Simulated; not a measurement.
CaMn₂As₂

Input file:

```
crystal:
  lattice:
    - [3.8072164818, 0.0, 0.0]
    - [-1.9036082409, 3.297146191, 0.0]
    - [0.0, 0.0, 6.7700274461]
  atoms:
    - { symbol: Ca, position: [0.0, 0.0, 0.0] }
    - { symbol: Mn, position: [0.3333333333, 0.6666666667, 0.6125551575], spin: 2.35 }
    - { symbol: Mn, position: [0.6666666667, 0.3333333333, 0.3874448425], spin: 2.35 }
    - { symbol: As, position: [0.6666666667, 0.3333333333, 0.7304061463] }
    - { symbol: As, position: [0.3333333333, 0.6666666667, 0.2695938537] }
basis:
  ecutwfc: 420
kpoints:
  mp_grid: { grid: [12, 12, 6] }
hamiltonian:
  xc: pbesol
scf:
  occupations: { method: gaussian, width: 0.1 }
output:
  forces: true
  stress: true
  eigenvalues: true
  populations: true
  write_density: true
  write_potential: true
  elf: true
  volumetric_format: npy
magnetization:
  spin_polarized: true
relax:
  adjacent_minimum: "off"
  f_tol: 0.01
  max_steps: 30
  cell: { stress_tol: 0.1, fix: [volume] }
```

Command:

```sh
dft run input.yaml --threads 2 --pin off --max-ram 5120MiB --backend cpu --events-out ev --progress --plain --runs-dir out
```

Below, planes, directions and counts refer to the conventional cell (a = 3.81 Å, b = 3.81 Å, c = 6.77 Å, α = 90.00°, β = 90.00°, γ = 120.00°).

The fields are those of the run's last geometry, not of the input's.

Space group P-3m1; a structure from a database of computed crystals, not necessarily the ambient phase; changed on purpose from its base cell (volume × 0.94, shape and atoms relaxed); computed pressure about 6 GPa in this cell; spin-polarised.

These are results of DFT PBEsol, scalar-relativistic, plane waves, PAW, not measurements.

Question: What will maps of the valence pseudo-density, electron localisation function and spin density show?

Answer: Mn–As (2.33 Å): the density is about 0.52 e/Å³ at the midpoint; the ELF is about 0.40 at the midpoint.
Ca–As (2.85 Å): ρ at the midpoint is about 0.2 e/Å³; the ELF is about 0.25 at the midpoint.
The largest spin moments sit on Mn: +1.9 μB (×2) in one cell of 5 atoms, with smaller moments on other sites: As (up to −0.07 μB): parallel moments (a ferromagnetic arrangement) in this solution. The cell of the calculation (5 atoms) carries 4.0 μB of net spin moment.

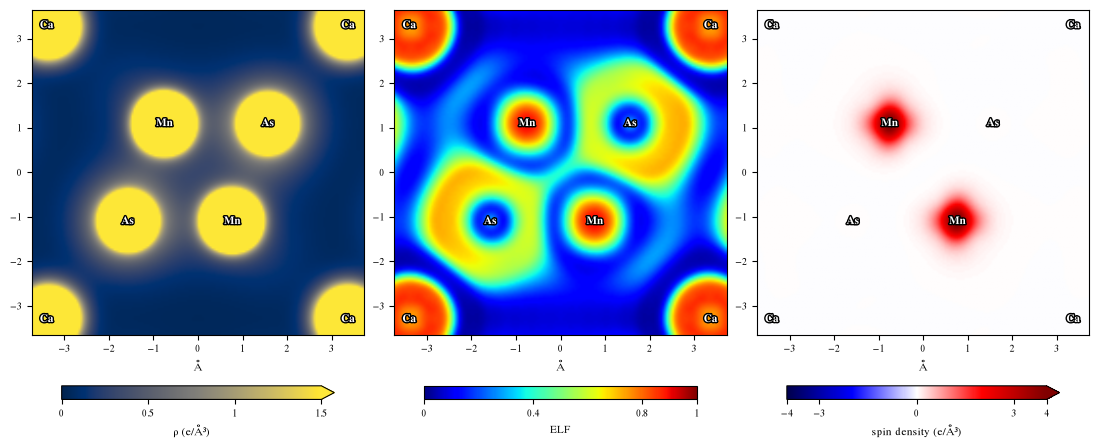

Computed valence pseudo-density, electron localisation function and spin density on the (110) plane of the conventional cell, in this order. 

Core electrons are frozen (PAW), and the valence fields are smoothed inside the atomic spheres.

Run time: a run of the PBEsol fixed-volume relaxation behind this (5 atoms in its input) took 53 s of wall time on 2 threads of Intel Xeon 6975P-C (Granite Rapids), with a peak memory of 0.86 GiB. The host was shared, and the program was a development build.
